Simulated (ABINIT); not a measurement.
Consider HfB2.

```
CELL_PARAMETERS angstrom
3.14000 0.00000 0.00000
-1.57000 2.71932 0.00000
0.00000 0.00000 3.48000
ATOMIC_POSITIONS crystal
Hf 0.00407 0.99622 0.99703
B 0.67352 0.34355 0.49131
B 0.31739 0.67513 0.48455
```

Space group P1; not relaxed (largest force 1.3 eV/Å); computed pressure about 2 GPa in this cell.

Theory: Kohn-Sham DFT of a periodic cell, PBE, JTH PAW PBE v2.0 (ABINIT).

> What can the converged valence pseudo-density tell about the bonding?

Hf–B (2.42 Å): ρ at the midpoint is about 0.38 e/Å³.
B–B (1.87 Å): ρ is about 0.68 e/Å³ halfway.
Hf–B (2.48 Å): ρ is about 0.34 e/Å³ halfway.

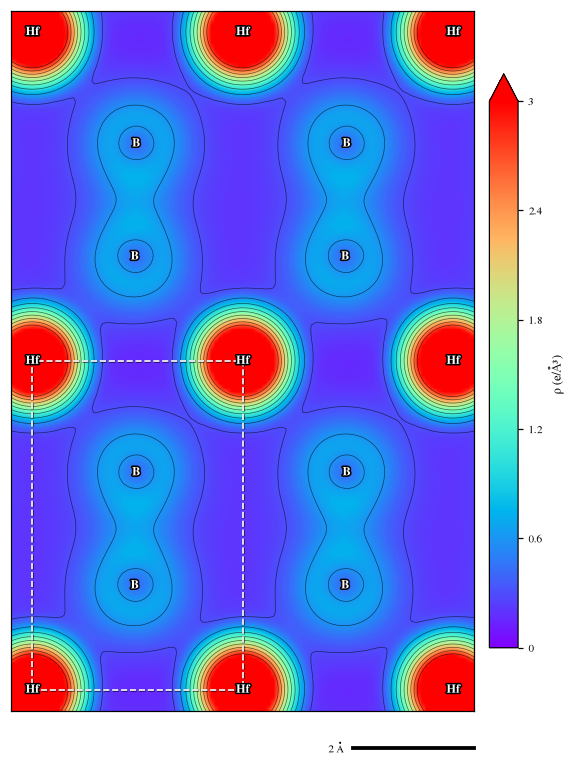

Computed valence pseudo-density on the (110) plane of the conventional cell. 

In a PAW calculation such maps are meaningful between the atoms, not at the nuclei.

Run time: the PBE single point behind this (3 atoms in its input) took 91 s of wall time on one thread of Arm Neoverse V2. Launch command: `abinit run.abi > log 2>&1`. The host was shared with other jobs.
